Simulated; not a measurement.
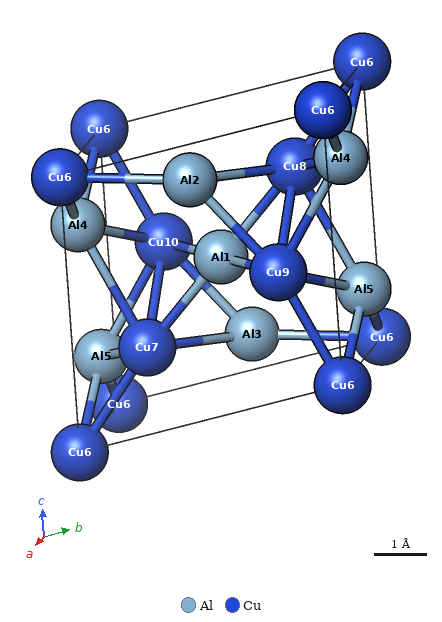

Figure 1. The structure as given in the input (ball-and-stick view of the cell of the calculation, seen slightly off an axis; atoms are numbered from 1 in the order of the input). An atom can appear more than once, as a periodic image.

## Two runs on AlCu

System: AlCu (P-1, 10 atoms in the cell).
Method of the first run: DFT, PBE, plane waves, PAW, no spin polarisation.

The structure derives from a Materials Project entry. Text and figures count atoms from 1; the logs count them from 0 in places.

**Input file, the first run**
```yaml
crystal:
  lattice:
    - [4.0396276526, 0.006293615, 0.0027229799]
    - [2.0116224698, 5.9410152069, 0.0074493245]
    - [2.0202926893, 2.0811657315, 5.5888244543]
  atoms:
    - { symbol: Al, position: [0.5, 0.5, 0.5] }
    - { symbol: Al, position: [0.8447888385, 0.4594056793, 0.8509751865] }
    - { symbol: Al, position: [0.1552111615, 0.5405943207, 0.1490248135] }
    - { symbol: Al, position: [0.6222122265, 0.9935069527, 0.7621167732] }
    - { symbol: Al, position: [0.3777877735, 0.0064930473, 0.2378832268] }
    - { symbol: Cu, position: [0.0, 0.0, 0.0] }
    - { symbol: Cu, position: [0.7415808054, 0.2391598455, 0.2775015313] }
    - { symbol: Cu, position: [0.2584191946, 0.7608401545, 0.7224984687] }
    - { symbol: Cu, position: [0.8907267643, 0.7724612842, 0.4464106868] }
    - { symbol: Cu, position: [0.1092732357, 0.2275387158, 0.5535893132] }
kpoints:
  mp_grid: { grid: [10, 6, 6] }
hamiltonian:
  xc: pbe
scf:
  occupations: { method: gaussian, width: 0.1 }
  eigensolver: { kind: davidson }
output:
  forces: true
  eigenvalues: true
  stress: true
```

Command:
```bash
dft run input.yaml --threads 2 --pin off --max-ram 5120MiB --backend cpu --events-out ev --progress --plain --runs-dir out
```

Hardware: 2 threads of Arm Neoverse V2, 24 GiB of memory available, shared host.

**Output, shortened to warnings, some set-up lines, iterations and results (the first run)**
```
Basis set: ecut = 420 eV, 2639 PW (Γ), exchange–correlation on 60×90×90 points (8 copies of the dense FFT grid, shifted against one another)
Symmetry: 2 space group operations
k-points: 184 of 360
Initial density: superposition of atomic densities (neutral atoms: chi_scale 0, normalization atom), corrected by the library's trained network
[...]
SCF iter   1: F=—  HF=-35815.455925 eV  |F-HF|=—  |Δ(HF+E_count)|=         —  Δρ=3.19e-3  dr2=1.19e-2  ethr=1.77e-3  ⟨swp⟩=12.8  Hψ=60072  notcnv=0
SCF iter   2: F=—  HF=-35815.457571 eV  |F-HF|=—  |Δ(HF+E_count)|=   1.65e-3  Δρ=1.22e-3  dr2=2.90e-3  ethr=1.08e-5  ⟨swp⟩=4.0  Hψ=31734  notcnv=0  defer=4
SCF iter   3: F=—  HF=-35815.457345 eV  |F-HF|=—  |Δ(HF+E_count)|=   2.25e-4  Δρ=8.79e-4  dr2=1.56e-3  ethr=2.63e-6  ⟨swp⟩=3.0  Hψ=23235  notcnv=0  defer=1
SCF iter   4: F=—  HF=-35815.457123 eV  |F-HF|=—  |Δ(HF+E_count)|=   2.22e-4  Δρ=2.18e-4  dr2=1.42e-4  ethr=1.32e-7  ⟨swp⟩=3.4  Hψ=47059  notcnv=0  defer=1
SCF iter   5: F=—  HF=-35815.457107 eV  |F-HF|=—  |Δ(HF+E_count)|=   1.58e-5  Δρ=1.88e-4  dr2=4.59e-5  ethr=1.29e-7  ⟨swp⟩=3.0  Hψ=24694  notcnv=0  defer=1
SCF iter   6: F=—  HF=-35815.457099 eV  |F-HF|=—  |Δ(HF+E_count)|=   8.00e-6  Δρ=7.81e-5  dr2=5.92e-6  ethr=4.17e-8  ⟨swp⟩=3.1  Hψ=27772  notcnv=0  defer=1
SCF iter   7: F=—  HF=-35815.457099 eV  |F-HF|=—  |Δ(HF+E_count)|=   7.68e-7  Δρ=2.16e-5  dr2=6.39e-7  ethr=5.38e-9  ⟨swp⟩=3.0  Hψ=28161  notcnv=0  defer=1
SCF iter   8: F=-35815.457099 eV  HF=-35815.457099 eV  |F-HF|=3.81e-8  |Δ(HF+E_count)|=   9.64e-8  Δρ=6.95e-6  dr2=7.53e-8  ethr=5.81e-10  ⟨swp⟩=3.0  Hψ=22941  notcnv=0  …
SCF 1 converged in 8 iterations: F = -35815.457099 eV  dr2 = 7.53e-8
  Residual-converged pass: ⟨swp⟩=3.3  Hψ=32467  notcnv=0  max |occ|·‖R‖ = 6.7e-6 eV (tolerance 6.7e-6 eV)  dr2=6.89e-8  dr2_onsite=5.21e-8  max |Δocc| = 6.1e-9
SCF converged after 8 iterations
Free energy (F): -35815.457099 eV
Harris-Foulkes:  -35815.457099 eV  (|F-HF|=3.81e-8)
Internal energy: -35815.448355 eV  (E = F + TS)
E sigma→0 (E₀):  -35815.452727 eV
Entropy (-TS):   -0.008744 eV (-0.874 meV/atom)
Fermi energy:    12.749565 eV
--- Per-component energies (eV) ---
  E_band       = -2180.418630
  E_kinetic    = 1622.636550
  E_local      = -28040.827219  (includes V_loc(G=0)·N_el)
  E_nonlocal   = 1977.034149
  E_hartree    = 12618.127162
  E_xc         = -654.943349
  E_vxc        = -734.113408  (∫ρ·V_xc dr)
  E_paw        = -10631.599258  (= ΣΔE_a)
  E_vpaw       = -2241.413200  (= ΣTr[D̂ρ^β])
  E_aug_tail   = 0.001374  (compensation charges beyond the density's cutoff)
  E_ewald      = -12705.877764
  E_smearing   = -0.008744  (= −TS)
  E_closure    = -0.000000  (closes the sum)
  Σ components = -35815.457099   (vs F -35815.457099, Δ=0.00e0)
--- Forces (eV/Å), atoms counted from 1 ---
  atom   1  Al     0.00000000     0.00000000     0.00000000
  atom   2  Al     0.00021175     0.02767381     0.02689490
  atom   3  Al    -0.00021175    -0.02767381    -0.02689490
  atom   4  Al    -0.00004714     0.03033003     0.06775281
  atom   5  Al     0.00004714    -0.03033003    -0.06775281
  atom   6  Cu     0.00000000     0.00000000     0.00000000
  atom   7  Cu     0.00059618     0.05662481    -0.04411069
  atom   8  Cu    -0.00059618    -0.05662481     0.04411069
  atom   9  Cu     0.00027244    -0.05622678     0.00197819
  atom  10  Cu    -0.00027244     0.05622678    -0.00197819
  max |Σ_I F_I| component: 0.00e0 eV/Å
--- Stress (GPa, compression-positive) ---
        6.506401       0.000061      -0.003628
        0.000061       6.487483       0.134282
       -0.003628       0.134283       6.752345
  P = ⅓ Tr σ = 6.5821 GPa (65.821 kbar)
```

For the second run the input was changed thus:
```diff
-    - [4.0396276526, 0.006293615, 0.0027229799]
-    - [2.0116224698, 5.9410152069, 0.0074493245]
-    - [2.0202926893, 2.0811657315, 5.5888244543]
+    - [4.0129493792, 0.0063475558, 0.0025190882]
+    - [1.9984857819, 5.8935226669, 0.0142645349]
+    - [2.0067353533, 2.0711072016, 5.5538325888]
-    - { symbol: Al, position: [0.8447888385, 0.4594056793, 0.8509751865] }
-    - { symbol: Al, position: [0.1552111615, 0.5405943207, 0.1490248135] }
-    - { symbol: Al, position: [0.6222122265, 0.9935069527, 0.7621167732] }
-    - { symbol: Al, position: [0.3777877735, 0.0064930473, 0.2378832268] }
+    - { symbol: Al, position: [0.8446779789, 0.4592460879, 0.8514415374] }
+    - { symbol: Al, position: [0.1553220211, 0.5407539121, 0.1485584626] }
+    - { symbol: Al, position: [0.6219830923, 0.9930417758, 0.7630304095] }
+    - { symbol: Al, position: [0.3780169077, 0.0069582242, 0.2369695905] }
-    - { symbol: Cu, position: [0.7415808054, 0.2391598455, 0.2775015313] }
-    - { symbol: Cu, position: [0.2584191946, 0.7608401545, 0.7224984687] }
-    - { symbol: Cu, position: [0.8907267643, 0.7724612842, 0.4464106868] }
-    - { symbol: Cu, position: [0.1092732357, 0.2275387158, 0.5535893132] }
+    - { symbol: Cu, position: [0.7414621643, 0.2388606938, 0.2780455599] }
+    - { symbol: Cu, position: [0.2585378357, 0.7611393062, 0.7219544401] }
+    - { symbol: Cu, position: [0.8908918622, 0.7720395939, 0.4464801977] }
+    - { symbol: Cu, position: [0.1091081378, 0.2279604061, 0.5535198023] }
+basis:
+  ecutwfc: "550 eV"
-  eigensolver: { kind: davidson }
```

What does this change do to the results?

With the same functional and potentials, the second run lies 12.6 meV per atom higher (other lines of the input change too). The pressure goes from 6.58 to 9.74 GPa. The volume per atom goes from 13.40 to 13.11 Å³. The SCF takes 9 iterations against 8. The plane waves at Γ go from 2639 to 3829.

**Output, shortened to warnings, some set-up lines, iterations and results (the second run)**
```
Basis set: ecut = 550 eV, 3829 PW (Γ), exchange–correlation on 64×96×96 points (8 copies of the dense FFT grid, shifted against one another)
Symmetry: 2 space group operations
k-points: 184 of 360
Initial density: superposition of atomic densities (neutral atoms: chi_scale 0, normalization atom), corrected by the library's trained network
[...]
SCF iter   1: F=—  HF=-35815.332149 eV  |F-HF|=—  |Δ(HF+E_count)|=         —  Δρ=3.54e-3  dr2=1.36e-2  ethr=1.77e-3  ⟨swp⟩=6.8  Hψ=48817  notcnv=0  defer=175
SCF iter   2: F=—  HF=-35815.331373 eV  |F-HF|=—  |Δ(HF+E_count)|=   7.76e-4  Δρ=1.25e-3  dr2=2.85e-3  ethr=1.24e-5  ⟨swp⟩=2.1  Hψ=19400  notcnv=0  defer=223
SCF iter   3: F=—  HF=-35815.331051 eV  |F-HF|=—  |Δ(HF+E_count)|=   3.22e-4  Δρ=1.10e-3  dr2=1.84e-3  ethr=2.59e-6  ⟨swp⟩=2.0  Hψ=19325  notcnv=0  defer=223
SCF iter   4: F=—  HF=-35815.330762 eV  |F-HF|=—  |Δ(HF+E_count)|=   2.90e-4  Δρ=2.28e-4  dr2=2.19e-4  ethr=1.67e-6  ⟨swp⟩=2.2  Hψ=15850  notcnv=0  defer=223
SCF iter   5: F=—  HF=-35815.330734 eV  |F-HF|=—  |Δ(HF+E_count)|=   2.75e-5  Δρ=2.40e-4  dr2=5.97e-5  ethr=1.99e-7  ⟨swp⟩=2.2  Hψ=17104  notcnv=0  defer=223
SCF iter   6: F=—  HF=-35815.330872 eV  |F-HF|=—  |Δ(HF+E_count)|=   1.38e-4  Δρ=1.38e-4  dr2=1.81e-5  ethr=5.43e-8  ⟨swp⟩=2.0  Hψ=19511  notcnv=0  defer=223
SCF iter   7: F=—  HF=-35815.330869 eV  |F-HF|=—  |Δ(HF+E_count)|=   2.27e-6  Δρ=2.51e-5  dr2=1.07e-6  ethr=1.65e-8  ⟨swp⟩=2.0  Hψ=16266  notcnv=0  defer=223
SCF iter   8: F=—  HF=-35815.330869 eV  |F-HF|=—  |Δ(HF+E_count)|=   1.34e-7  Δρ=9.53e-6  dr2=1.21e-7  ethr=9.71e-10  ⟨swp⟩=2.0  Hψ=20690  notcnv=0  defer=223
SCF iter   9: F=-35815.330869 eV  HF=-35815.330869 eV  |F-HF|=5.70e-8  |Δ(HF+E_count)|=   2.50e-8  Δρ=6.83e-6  dr2=4.71e-8  ethr=9.09e-11  ⟨swp⟩=9.1  Hψ=49174  notcnv=0
SCF 1 converged in 9 iterations: F = -35815.330869 eV  dr2 = 4.71e-8
SCF converged after 9 iterations
Free energy (F): -35815.330869 eV
Harris-Foulkes:  -35815.330869 eV  (|F-HF|=5.70e-8)
Internal energy: -35815.322433 eV  (E = F + TS)
E sigma→0 (E₀):  -35815.326651 eV
Entropy (-TS):   -0.008436 eV (-0.844 meV/atom)
Fermi energy:    13.096110 eV
--- Per-component energies (eV) ---
  E_band       = -2151.005314
  E_kinetic    = 1625.520552
  E_local      = -27890.539096  (includes V_loc(G=0)·N_el)
  E_nonlocal   = 1979.509856
  E_hartree    = 12557.525902
  E_xc         = -656.583227
  E_vxc        = -736.294244  (∫ρ·V_xc dr)
  E_paw        = -10633.067184  (= ΣΔE_a)
  E_vpaw       = -2244.230080  (= ΣTr[D̂ρ^β])
  E_aug_tail   = 0.000453  (compensation charges beyond the density's cutoff)
  E_ewald      = -12797.689688
  E_smearing   = -0.008436  (= −TS)
  E_closure    = -0.000000  (closes the sum)
  Σ components = -35815.330869   (vs F -35815.330869, Δ=0.00e0)
--- Forces (eV/Å), atoms counted from 1 ---
  atom   1  Al     0.00000000     0.00000000     0.00000000
  atom   2  Al     0.00016514     0.02860886     0.02790847
  atom   3  Al    -0.00016514    -0.02860886    -0.02790847
  atom   4  Al    -0.00006412     0.02891823     0.06551584
  atom   5  Al     0.00006412    -0.02891823    -0.06551584
  atom   6  Cu     0.00000000     0.00000000     0.00000000
  atom   7  Cu     0.00030491     0.05713225    -0.04411247
  atom   8  Cu    -0.00030491    -0.05713225     0.04411247
  atom   9  Cu     0.00020650    -0.05699358     0.00184058
  atom  10  Cu    -0.00020650     0.05699358    -0.00184058
  max |Σ_I F_I| component: 0.00e0 eV/Å
--- Stress (GPa, compression-positive) ---
        9.674195      -0.000561      -0.002578
       -0.000561       9.647192       0.129273
       -0.002578       0.129273       9.908651
  P = ⅓ Tr σ = 9.7433 GPa (97.433 kbar)
```

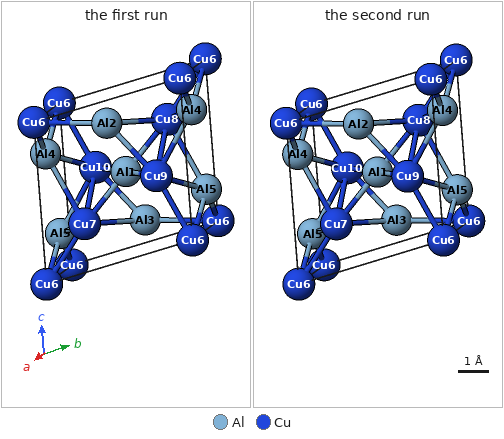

Figure 2. The two input geometries at one scale (ball-and-stick view of the cell of the calculation, seen slightly off an axis). The largest moves relative to the cell, 0.005 Å, are those of Al4 and Al5. By element the largest moves are Al 0.005 Å, Cu 0.003 Å. The volume changes by −2.1 %, with a 4.040 → 4.013 Å (−0.7 %), b 6.272 → 6.223 Å (−0.8 %), c 6.297 → 6.258 Å (−0.6 %). Among the contacts that change: Al2–Cu6 2.557 → 2.534 Å, Cu7–Cu9 2.597 → 2.575 Å, Al1–Cu10 2.538 → 2.518 Å, Al4–Cu6 2.475 → 2.456 Å.

**The two runs side by side**

```tsv
quantity	the first run	the second run
outcome	converged	converged
free energy per atom (eV)	−3581.5457	−3581.5331
energy per atom, smearing taken to zero (eV)	−3581.5453	−3581.5327
gap on the mesh (eV)	0.00	0.00
pressure (GPa)	6.58	9.74
volume per atom (Å³)	13.40	13.11
largest force (eV/Å)	0.074	0.072
SCF iterations	8	9
irreducible k-points	184	184
plane waves at Γ	2639	3829
wall time (shared host)	70 s	57 s
```

For the first run: The cell is under a pressure of 6.6 GPa at this level, so it is not at its volume of zero pressure. For the second run: The cell is under a pressure of 9.7 GPa at this level, so it is not at its volume of zero pressure.
